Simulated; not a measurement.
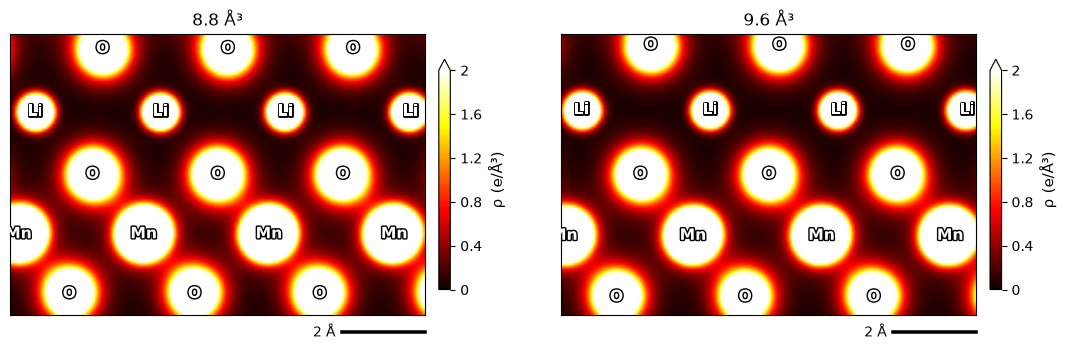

LiMnO$_{2}$. The valence electron density of cells scaled evenly to different volumes (given per atom above each panel), on the (011) plane of each (indices in the axes of the cell below), at one length scale and on one colour scale.

A structure from a database of computed crystals, not necessarily the ambient phase; spin-polarised.

Theory: Kohn-Sham DFT of a periodic cell, PBE, built-in PAW.

The largest cell:

```
Mn O Li
1.0
     2.75617   -1.42343    0.00000
     2.75617    1.42343    0.00000
    -2.39885    0.00000    4.86950
Mn O Li
1 2 1
Direct
  0.00000 0.00000 0.00000
  0.27363 0.27363 0.76623
  0.72637 0.72637 0.23377
  0.50000 0.50000 0.50000
```

| volume (Å³/atom) | Mn–O contact in the plane (Å) | ρ at its midpoint (e/Å³) | pressure (GPa) | largest moment (μB) | 
| --- | --- | --- | --- | --- |
| 8.82 | 1.897 | 0.792 | 12.3 | 3.10 | 
| 9.18 | 1.923 | ? | ? | ? | 
| 9.55 | 1.948 | 0.702 | −2.1 | 3.19 | 

What values belong in the row with question marks?

Answer. Over the known rows ln ρ falls by 2.37 per Å of Mn–O distance (the line through the two), which gives 0.745 e/Å³ at 1.923 Å; the calculation gives 0.744 e/Å³. For the pressure, a straight line in volume between the neighbouring rows gives 5.2 GPa; the calculation gives 4.4, lower because pressure rises ever faster on compression. For the largest moment, a straight line in volume between the neighbouring rows gives 3.14 μB; the calculation gives 3.14.

Run times: 3 timed runs behind this (PBE single point; inputs of 4 atoms) needed 11 s of wall time each, on 2 threads of AMD EPYC 7B13 (Zen 3). Launch command: `dft run input.yaml --threads 2 --pin off --max-ram 5120MiB --backend cpu --events-out ev --progress --plain --runs-dir out`. The hosts were shared, and the program was a development build.
